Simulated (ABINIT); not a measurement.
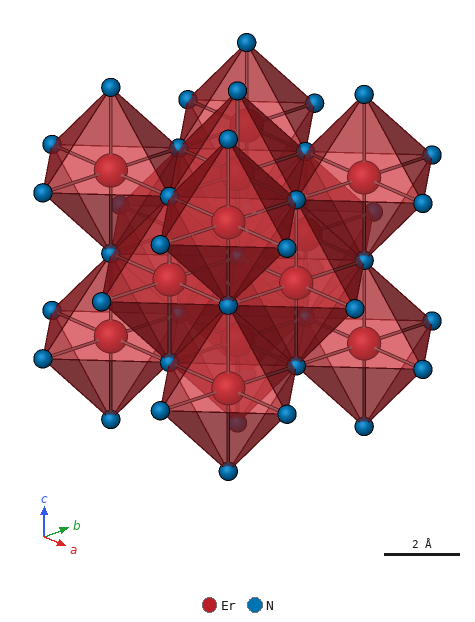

*The structure (polyhedral view of the cell 4 times as large as that of the calculation, set on its symmetry axes, seen at an oblique angle; polyhedra are completed across the faces of the cell).*

**ErN: optical-spectrum calculation (part 1 of 2)**

- system: ErN (Fm-3m, 2 atoms in the cell)
- method: Kohn-Sham DFT of a periodic cell, PBE, PseudoDojo NC SR PBE v0.4 lanthanides 3+ (4f in core; v0.4.1 standard for the other elements), spin-polarised (ABINIT 10.8.3)

The structure derives from an entry of the Crystallography Open Database.

## Log
```
.Version 10.8.3 of ABINIT
 DATASET    1 : space group Fm -3 m (#225); Bravais cF (face-center cubic)
================================================================================
 Values of the parameters that define the memory need for DATASET  1.
     intxc =       0    ionmov =       0      iscf =       7    lmnmax =       7
     lnmax =       7     mgfft =      36  mpssoang =       4    mqgrid =    3001
     natom =       2  nloc_mem =       1    nspden =       2   nspinor =       1
    nsppol =       2      nsym =      48    n1xccc =    2501    ntypat =       2
    occopt =       3   xclevel =       2
       mpw =        1999          nfft =       46656          nkpt =          28
================================================================================
================================================================================

 DATASET    2 : space group Fm -3 m (#225); Bravais cF (face-center cubic)
================================================================================
 Values of the parameters that define the memory need for DATASET  2.
     intxc =       0    ionmov =       0      iscf =      -3    lmnmax =       7
     lnmax =       7     mgfft =      36  mpssoang =       4    mqgrid =    3001
     natom =       2  nloc_mem =       1    nspden =       2   nspinor =       1
    nsppol =       2      nsym =      48    n1xccc =    2501    ntypat =       2
    occopt =       3   xclevel =       2
       mpw =        1999          nfft =       46656          nkpt =          28
================================================================================
================================================================================

 DATASET    3 : space group Fm -3 m (#225); Bravais cF (face-center cubic)
================================================================================
 Values of the parameters that define the memory need for DATASET  3.
     intxc =       0    ionmov =       0      iscf =       7    lmnmax =       7
     lnmax =       7     mgfft =      36  mpssoang =       4    mqgrid =    3001
     natom =       2  nloc_mem =       1    nspden =       2   nspinor =       1
    nsppol =       2      nsym =      48    n1xccc =    2501    ntypat =       2
    occopt =       3   xclevel =       2
       mpw =        1999          nfft =       46656          nkpt =          28
================================================================================
================================================================================

--------------------------------------------------------------------------------
------------- Echo of variables that govern the present computation ------------
--------------------------------------------------------------------------------
 -outvars: echo values of preprocessed input variables --------
            acell      1.8897261259E+00  1.8897261259E+00  1.8897261259E+00 Bohr
              amu      1.67260000E+02  1.40067400E+01
             ecut      3.60000000E+01 Hartree
           getden1          0
           getden2          1
           getden3          0
           getwfk1          0
           getwfk2          0
           getwfk3          2
             iscf1          7
             iscf2         -3
             iscf3          7
              ixc          11
           jdtset        1    2    3
         kptrlatt        6   -6    6     -6    6    6     -6   -6    6
          kptrlen      5.49694874E+01
            natom           2
            nband1         16
            nband2         24
            nband3         20
           nbdbuf1          0
           nbdbuf2          4
           nbdbuf3          0
           ndtset           3
            ngfft          36      36      36
             nkpt          28
            nline           3
           nspden           2
           nsppol           2
            nstep1         80
            nstep2        120
            nstep3         80
             nsym          48
           ntypat           2
           occopt           3
        optdriver1          0
        optdriver2          0
        optdriver3          8
           prtden1          1
           prtden2          0
           prtden3          1
        prtebands           0
           prteig           0
           prtevk1          0
           prtevk2          0
           prtevk3          1
            prtwf1          0
            prtwf2          1
            prtwf3          1
            rprim      0.0000000000E+00  2.4240500000E+00  2.4240500000E+00
                       2.4240500000E+00  0.0000000000E+00  2.4240500000E+00
                       2.4240500000E+00  2.4240500000E+00  0.0000000000E+00
           shiftk      5.00000000E-01  5.00000000E-01  5.00000000E-01
          spgroup         225
           spinat      0.0000000000E+00  0.0000000000E+00  3.0000000000E+00
                       0.0000000000E+00  0.0000000000E+00  0.0000000000E+00
           tolvrs1     1.00000000E-12
           tolvrs2     0.00000000E+00
           tolvrs3     0.00000000E+00
           tolwfr1     0.00000000E+00
           tolwfr2     1.00000000E-12
           tolwfr3     0.00000000E+00
           tsmear      9.99581563E-04 Hartree
            typat      1  2
         wfk_task1          0
         wfk_task2          0
         wfk_task3          7
           xangst      0.0000000000E+00  0.0000000000E+00  0.0000000000E+00
                       2.4240500000E+00  2.4240500000E+00  2.4240500000E+00
            xcart      0.0000000000E+00  0.0000000000E+00  0.0000000000E+00
                       4.5807906155E+00  4.5807906155E+00  4.5807906155E+00
             xred      0.0000000000E+00  0.0000000000E+00  0.0000000000E+00
                       5.0000000000E-01  5.0000000000E-01  5.0000000000E-01
            znucl       68.00000    7.00000

================================================================================

 chkinp: Checking input parameters for consistency, jdtset=   1.

 chkinp: Checking input parameters for consistency, jdtset=   2.

 chkinp: Checking input parameters for consistency, jdtset=   3.

================================================================================
== DATASET  1 ==================================================================

--- !DatasetInfo
iteration_state: {dtset: 1, }
dimensions: {natom: 2, nkpt: 28, mband: 16, nsppol: 2, nspinor: 1, nspden: 2, mpw: 1999, }
cutoff_energies: {ecut:  36.0, pawecutdg:  -1.0, }
electrons: {nelect:   1.60000000E+01, charge:   0.00000000E+00, occopt:   3.00000000E+00, tsmear:   9.99581563E-04, }
meta: {optdriver: 0, ionmov: 0, optcell: 0, iscf: 7, paral_kgb: 0, }
...

 Exchange-correlation functional for the present dataset will be:
  GGA: Perdew-Burke-Ernzerhof functional - ixc=11
  J.P.Perdew, K.Burke, M.Ernzerhof, PRL 77, 3865 (1996)

 Real(R)+Recip(G) space primitive vectors, cartesian coordinates (Bohr,Bohr^-1):
 R(1)=  0.0000000  4.5807906  4.5807906  G(1)= -0.1091515  0.1091515  0.1091515
 R(2)=  4.5807906  0.0000000  4.5807906  G(2)=  0.1091515 -0.1091515  0.1091515
 R(3)=  4.5807906  4.5807906  0.0000000  G(3)=  0.1091515  0.1091515 -0.1091515
 Unit cell volume ucvol=  1.9224335E+02 bohr^3
 Angles (23,13,12)=  6.00000000E+01  6.00000000E+01  6.00000000E+01 degrees

 getcut: wavevector=  0.0000  0.0000  0.0000  ngfft=  36  36  36
         ecut(hartree)=     36.000   => boxcut(ratio)=   2.05746

--- Pseudopotential description ------------------------------------------------
- pspini: atom type   1  psp file is ./Er.upf
  68.00000  11.00000  180302                  znucl, zion, pspdat
12 -101130 3 -1 1906                          pspcod,pspxc,lmax,lloc,mmax
     nproj     2     2     2     1

- pspini: atom type   2  psp file is ./N.upf
   7.00000   5.00000  171031                  znucl, zion, pspdat
12 -101130 1 -1 1058                          pspcod,pspxc,lmax,lloc,mmax
     nproj     2     2     0     0

   5.34957697E+02                                ecore*ucvol(ha*bohr**3)
--------------------------------------------------------------------------------

================================================================================

--- !BeginCycle
iteration_state: {dtset: 1, }
solver: {iscf: 7, nstep: 80, nline: 3, wfoptalg: 0, }
tolerances: {tolvrs: 1.00E-12, }
...

     iter   Etot(hartree)      deltaE(h)  residm     vres2   difmagsph maxmagsph
 ETOT  1  -55.409214114370    -5.541E+01 1.283E-01 1.921E+03 9.737E-02 9.737E-02
 ETOT  2  -55.134748688713     2.745E-01 4.945E-02 4.204E+03 1.877E-02 1.161E-01
 ETOT  3  -55.644486013222    -5.097E-01 1.149E-02 3.132E+01 4.334E-02 7.281E-02
 ETOT  4  -55.648007800374    -3.522E-03 4.152E-03 8.679E-01 2.292E-02 4.988E-02
 ETOT  5  -55.648124239724    -1.164E-04 2.398E-03 1.235E-01 2.575E-02 2.414E-02
 ETOT  6  -55.648146994251    -2.275E-05 1.497E-03 3.903E-02 6.904E-03 1.723E-02
 ETOT  7  -55.648160478294    -1.348E-05 1.084E-03 7.224E-03 1.328E-02 3.955E-03
 ETOT  8  -55.648161702279    -1.224E-06 5.850E-04 1.223E-04 3.807E-03 1.480E-04
 ETOT  9  -55.648161707618    -5.339E-09 3.875E-04 1.154E-05 2.735E-04 1.255E-04
 ETOT 10  -55.648161709071    -1.453E-09 2.017E-04 6.100E-07 1.092E-04 1.633E-05
 ETOT 11  -55.648161709170    -9.889E-11 2.759E-04 3.863E-09 1.480E-05 1.533E-06
 ETOT 12  -55.648161709171    -2.700E-13 8.101E-05 9.617E-12 1.507E-06 2.612E-08
 ETOT 13  -55.648161709170     1.776E-13 2.484E-04 3.210E-13 2.716E-08 0.000E+00

 At SCF step   13       vres2   =  3.21E-13 < tolvrs=  1.00E-12 =>converged.

 Cartesian components of stress tensor (hartree/bohr^3)
  sigma(1 1)=  7.39020281E-05  sigma(3 2)=  0.00000000E+00
  sigma(2 2)=  7.39020281E-05  sigma(3 1)=  0.00000000E+00
  sigma(3 3)=  7.39020281E-05  sigma(2 1)=  0.00000000E+00

--- !ResultsGS
iteration_state: {dtset: 1, }
comment   : Summary of ground state results
lattice_vectors:
- [  0.0000000,   4.5807906,   4.5807906, ]
- [  4.5807906,   0.0000000,   4.5807906, ]
- [  4.5807906,   4.5807906,   0.0000000, ]
lattice_lengths: [   6.47822,    6.47822,    6.47822, ]
lattice_angles: [ 60.000,  60.000,  60.000, ] # degrees, (23, 13, 12)
lattice_volume:   1.9224335E+02
convergence: {deltae:  1.776E-13, res2:  3.210E-13, residm:  2.484E-04, diffor: null, }
etotal    :  -5.56481617E+01
entropy   :   0.00000000E+00
fermie    :   2.89575702E-01
cartesian_stress_tensor: # hartree/bohr^3
- [  7.39020281E-05,   0.00000000E+00,   0.00000000E+00, ]
- [  0.00000000E+00,   7.39020281E-05,   0.00000000E+00, ]
- [  0.00000000E+00,   0.00000000E+00,   7.39020281E-05, ]
pressure_GPa:  -2.1743E+00
xred      :
- [  0.0000E+00,   0.0000E+00,   0.0000E+00, Er]
- [  5.0000E-01,   5.0000E-01,   5.0000E-01,  N]
cartesian_forces: # hartree/bohr
- [ -0.00000000E+00,  -0.00000000E+00,  -0.00000000E+00, ]
- [ -0.00000000E+00,  -0.00000000E+00,  -0.00000000E+00, ]
force_length_stats: {min:   0.00000000E+00, max:   0.00000000E+00, mean:   0.00000000E+00, }
...

 Integrated electronic and magnetization densities in atomic spheres:
 ------------------------------------------------------------------------------------------------------------
 Radius=ratsph(iatom), smearing ratsm=  0.0000. Diff(up-dn)=approximate z local magnetic moment.
    Atom    Radius    up_density   dn_density  Total(up+dn)  Diff(up-dn)
    1 Er   2.00000     3.784107     3.784107      7.568214     0.000000
    2  N   2.00000     2.524154     2.524154      5.048308    -0.000000
 ------------------------------------------------------------------------------------------------------------
  Sum:                 6.308261     6.308261     12.616523     0.000000
 Total magnetization (from the atomic spheres):                0.000000
 Total magnetization (exact up - dn):                         -0.000000

================================================================================

 ----iterations are completed or convergence reached----

 Mean square residual over all n,k,spin=   48.268E-08; max=  24.842E-05
 reduced coordinates (array xred) for    2 atoms
       0.000000000000      0.000000000000      0.000000000000
       0.500000000000      0.500000000000      0.500000000000
 rms dE/dt=  0.0000E+00; max dE/dt=  0.0000E+00; dE/dt below (all hartree)
    1       0.000000000000      0.000000000000      0.000000000000
    2       0.000000000000      0.000000000000      0.000000000000

 cartesian coordinates (angstrom) at end:
    1      0.00000000000000     0.00000000000000     0.00000000000000
    2      2.42405000000000     2.42405000000000     2.42405000000000

 cartesian forces (hartree/bohr) at end:
    1     -0.00000000000000    -0.00000000000000    -0.00000000000000
    2     -0.00000000000000    -0.00000000000000    -0.00000000000000
 frms,max,avg= 0.0000000E+00 0.0000000E+00   0.000E+00  0.000E+00  0.000E+00 h/b
```

Timing: the ABINIT run behind this (2 atoms in its input) needed 2.6 min on one thread of Arm Neoverse V2. The host was shared, so the time is rough.
